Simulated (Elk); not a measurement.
## CeZn: optical-spectrum calculation (part 2 of 2)

Continued. System: CeZn (Pm-3m, 2 atoms in the cell). Method: DFT, PBE, all-electron APW+lo, Dirac cores, scalar-relativistic bands with second-variational spin-orbit coupling (Elk 11.2.3 (patched build)); R·Gmax 8, 9×9×9 k-mesh. The structure derives from a Materials Project entry. It belongs to a series of runs on one base structure; here: absorption at the Zn L2,3 edge.

Geometry of the input (Å; fractional positions):
```
3.6269  0.0000  0.0000
0.0000  3.6269  0.0000
0.0000  0.0000  3.6269
Ce 0.0000  0.0000  0.0000
Zn 0.5000  0.5000  0.5000
```

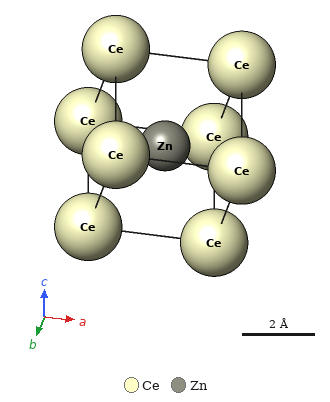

Figure 1. The structure as given in the input (spheres-only view of the cell of the calculation, seen at an oblique angle).

## INFO.OUT, continued
```
Energies :
 Fermi                       :     0.20884682459195
 sum of occupied eigenvalues :     -6495.7967655946
 electron kinetic            :      11319.719217628
 core electron kinetic       :      10555.133753146
 Coulomb                     :     -21698.274999104
 Coulomb potential           :     -17495.166878858
 nuclear-nuclear             :     -1086.1807294991
 electron-nuclear            :     -23751.093416420
 Hartree                     :      3138.9991468156
 Madelung                    :     -12950.691559675
 xc potential                :     -320.34226982645
 xc effective B-field        :    -0.15120386259121E-02
 external B-field            :      0.0000000000000
 exchange                    :     -275.81730462277
 correlation                 :     -4.6561997130787
 electron entropic           :    -0.13693522087902E-01
 total energy                :     -10659.042979333
 (external B-field energy excluded from total)

Charges :
 core                        :    52.00000000
 valence                     :    36.00000000
 interstitial                :    4.020944151
 muffin-tins (core leakage)
  species : 1 (Ce)
   atom 1                    :    54.91091476     (  0.1821386276E-03)
  species : 2 (Zn)
   atom 1                    :    29.06814109     (  0.8565401216E-04)
 total in muffin-tins        :    83.97905585
 total calculated charge     :    87.99955955
 total charge                :    88.00000000
 error                       :   0.4404464899E-03

Moments :
 interstitial                :   0.1244747795
 muffin-tins
  species : 1 (Ce)
   atom 1                    :   0.2627327845
  species : 2 (Zn)
   atom 1                    :  -0.4347433765E-02
 total in muffin-tins        :   0.2583853507
 total moment                :   0.3828601302

RMS change in Kohn-Sham potential (target) :    2.225318912     (  0.1000000000E-05)
Absolute change in total energy (target)   :    2.331878622     (  0.1000000000E-04)

[... loops left out ...]

┌──────────────────┐
│ Loop number : 68 │
└──────────────────┘

Energies :
 Fermi                       :     0.30065475279566
 sum of occupied eigenvalues :     -6498.1352201647
 electron kinetic            :      11338.524567824
 core electron kinetic       :      10556.063432377
 Coulomb                     :     -21717.995587961
 Coulomb potential           :     -17468.814147382
 nuclear-nuclear             :     -1086.1807294991
 electron-nuclear            :     -23817.163215491
 Hartree                     :      3185.3483570292
 Madelung                    :     -12983.588514270
 xc potential                :     -367.84564060645
 xc effective B-field        :    -0.21669416381864E-09
 external B-field            :      0.0000000000000
 exchange                    :     -277.29448766469
 correlation                 :     -4.6663596436209
 electron entropic           :    -0.43208208218678E-01
 total energy                :     -10661.475075653
 (external B-field energy excluded from total)

Charges :
 core                        :    52.00000000
 valence                     :    36.00000000
 interstitial                :    3.296827450
 muffin-tins (core leakage)
  species : 1 (Ce)
   atom 1                    :    55.75424889     (  0.1332038825E-03)
  species : 2 (Zn)
   atom 1                    :    28.94892366     (  0.8040975283E-04)
 total in muffin-tins        :    84.70317255
 total calculated charge     :    87.99970962
 total charge                :    88.00000000
 error                       :   0.2903846285E-03

Moments :
 interstitial                :  -0.2168577996E-04
 muffin-tins
  species : 1 (Ce)
   atom 1                    :  -0.1072251309E-03
  species : 2 (Zn)
   atom 1                    :  -0.8235912581E-06
 total in muffin-tins        :  -0.1080487221E-03
 total moment                :  -0.1297345021E-03

RMS change in Kohn-Sham potential (target) :   0.3691779618E-06 (  0.1000000000E-05)
Absolute change in total energy (target)   :   0.1849084583E-05 (  0.1000000000E-04)

Convergence targets achieved

┌──────────────────┐
│ Loop number : 69 │
└──────────────────┘

Energies :
 Fermi                       :     0.30065475630550
 sum of occupied eigenvalues :     -6498.1352197718
 electron kinetic            :      11338.524537408
 core electron kinetic       :      10556.063432449
 Coulomb                     :     -21717.995558085
 Coulomb potential           :     -17468.814127559
 nuclear-nuclear             :     -1086.1807294991
 electron-nuclear            :     -23817.163175543
 Hartree                     :      3185.3483469571
 Madelung                    :     -12983.588494305
 xc potential                :     -367.84562962122
 xc effective B-field        :    -0.21634654794556E-09
 external B-field            :      0.0000000000000
 exchange                    :     -277.29448685285
 correlation                 :     -4.6663596424606
 electron entropic           :    -0.43208205895525E-01
 total energy                :     -10661.475075378
 (external B-field energy excluded from total)

Charges :
 core                        :    52.00000000
 valence                     :    36.00000000
 interstitial                :    3.296827496
 muffin-tins (core leakage)
  species : 1 (Ce)
   atom 1                    :    55.75424883     (  0.1332038822E-03)
  species : 2 (Zn)
   atom 1                    :    28.94892368     (  0.8040975280E-04)
 total in muffin-tins        :    84.70317250
 total calculated charge     :    87.99970962
 total charge                :    88.00000000
 error                       :   0.2903846202E-03

Moments :
 interstitial                :  -0.2165570137E-04
 muffin-tins
  species : 1 (Ce)
   atom 1                    :  -0.1071383475E-03
  species : 2 (Zn)
   atom 1                    :  -0.8246267668E-06
 total in muffin-tins        :  -0.1079629743E-03
 total moment                :  -0.1296186756E-03

┌──────────────────────────────┐
│ Self-consistent loop stopped │
└──────────────────────────────┘

Warning : the lowest level lies among the core levels :   -37.04502556      -3.471538027

Warning : core states of species 1 leak from the muffin-tin :   0.1332038822E-03

Warning : degenerate sets left as the solver has them : 66

Wrote STATE.OUT
```

## File EVALCORE.OUT
```
Species :    1 (Ce), atom :    1
 n =  1, l =  0, k =  1 :   -1478.124541
 n =  2, l =  0, k =  1 :   -236.1218549
 n =  2, l =  1, k =  1 :   -222.8915850
 n =  2, l =  1, k =  2 :   -206.4788001
 n =  3, l =  0, k =  1 :   -50.42691733
 n =  3, l =  1, k =  1 :   -44.82717014
 n =  3, l =  1, k =  2 :   -41.60168238
 n =  3, l =  2, k =  2 :   -31.81696059
 n =  3, l =  2, k =  3 :   -31.12437424
 n =  4, l =  0, k =  1 :   -9.777844073
 n =  4, l =  1, k =  1 :   -7.698295967
 n =  4, l =  1, k =  2 :   -7.005605364
 n =  4, l =  2, k =  2 :   -3.592903168
 n =  4, l =  2, k =  3 :   -3.471538027

Species :    2 (Zn), atom :    1
 n =  1, l =  0, k =  1 :   -349.5908440
 n =  2, l =  0, k =  1 :   -42.14187950
 n =  3, l =  0, k =  1 :   -4.329019013
```

## File LINENGY.OUT
```
Species : 1 (Ce), atom : 1
 APW functions :
  l = 0, energy derivative = 0 :   0.1500000000
  l = 1, energy derivative = 0 :   0.1500000000
  l = 2, energy derivative = 0 :   0.1500000000
  l = 3, energy derivative = 0 :   0.1500000000
  l = 4, energy derivative = 0 :   0.1500000000
  l = 5, energy derivative = 0 :   0.1500000000
  l = 6, energy derivative = 0 :   0.1500000000
  l = 7, energy derivative = 0 :   0.1500000000
  l = 8, energy derivative = 0 :   0.1500000000
  l = 9, energy derivative = 0 :   0.1500000000
  l = 10, energy derivative = 0 :   0.1500000000
 local-orbital functions :
  l.o. = 1, l = 0, energy derivative = 0 :   0.1500000000
  l.o. = 1, l = 0, energy derivative = 1 :   0.1500000000
  l.o. = 2, l = 1, energy derivative = 0 :   0.1500000000
  l.o. = 2, l = 1, energy derivative = 1 :   0.1500000000
  l.o. = 3, l = 2, energy derivative = 0 :   0.1500000000
  l.o. = 3, l = 2, energy derivative = 1 :   0.1500000000
  l.o. = 4, l = 3, energy derivative = 0 :   0.1500000000
  l.o. = 4, l = 3, energy derivative = 1 :   0.1500000000
  l.o. = 5, l = 0, energy derivative = 0 :   0.1500000000
  l.o. = 5, l = 0, energy derivative = 0 :  -0.9558931647
  l.o. = 6, l = 1, energy derivative = 0 :   0.1500000000
  l.o. = 6, l = 1, energy derivative = 0 :  -0.2976424290
  l.o. = 7, l = 3, energy derivative = 0 :   0.1500000000
  l.o. = 7, l = 3, energy derivative = 1 :   0.1500000000
  l.o. = 7, l = 3, energy derivative = 2 :   0.1500000000

Species : 2 (Zn), atom : 1
 APW functions :
  l = 0, energy derivative = 0 :   0.1500000000
  l = 1, energy derivative = 0 :   0.1500000000
  l = 2, energy derivative = 0 :   0.1500000000
  l = 3, energy derivative = 0 :   0.1500000000
  l = 4, energy derivative = 0 :   0.1500000000
  l = 5, energy derivative = 0 :   0.1500000000
  l = 6, energy derivative = 0 :   0.1500000000
  l = 7, energy derivative = 0 :   0.1500000000
  l = 8, energy derivative = 0 :   0.1500000000
  l = 9, energy derivative = 0 :   0.1500000000
  l = 10, energy derivative = 0 :   0.1500000000
 local-orbital functions :
  l.o. = 1, l = 0, energy derivative = 0 :   0.1500000000
  l.o. = 1, l = 0, energy derivative = 1 :   0.1500000000
  l.o. = 2, l = 1, energy derivative = 0 :   0.1500000000
  l.o. = 2, l = 1, energy derivative = 1 :   0.1500000000
  l.o. = 3, l = 2, energy derivative = 0 :   0.1500000000
  l.o. = 3, l = 2, energy derivative = 1 :   0.1500000000
  l.o. = 4, l = 1, energy derivative = 0 :   0.1500000000
  l.o. = 4, l = 1, energy derivative = 0 :   -2.644100816
  l.o. = 5, l = 2, energy derivative = 0 :   0.1500000000
  l.o. = 5, l = 2, energy derivative = 0 :   0.5506657416E-01
  l.o. = 6, l = 1, energy derivative = 0 :   0.1500000000
  l.o. = 6, l = 1, energy derivative = 0 :   -36.46848190
  l.o. = 7, l = 1, energy derivative = 0 :   0.1500000000
  l.o. = 7, l = 1, energy derivative = 1 :   0.1500000000
  l.o. = 7, l = 1, energy derivative = 2 :   0.1500000000
  l.o. = 8, l = 2, energy derivative = 0 :   0.1500000000
  l.o. = 8, l = 2, energy derivative = 1 :   0.1500000000
  l.o. = 8, l = 2, energy derivative = 2 :   0.1500000000
```

## Summary

- outcome: converged
- space group (tolerance 0.01 Å): Pm-3m (221)
- total energy: −10661.475075 hartree
- Fermi energy: 0.300655 hartree
- wall time: 39 min
- peak memory: 0.2 GiB

## Notes

The electronic state found may not be the lowest one. Warnings of the run: spin-orbit splittings by the second variation are low, by 9 per cent in xenon's p shell and 22 in radon's: local-orbitals by j (lorbdm 7 and 8, zora) mend levels alone; the lowest level lies among the core levels :   -37.04502556      -3.471538027 is it the species file's wish, or a core state in the basis a second time?; core states of species 1 leak from the muffin-tin; degenerate sets left as the solver has them.

Hardware: one thread of Arm Neoverse N1. The host was shared with other jobs.
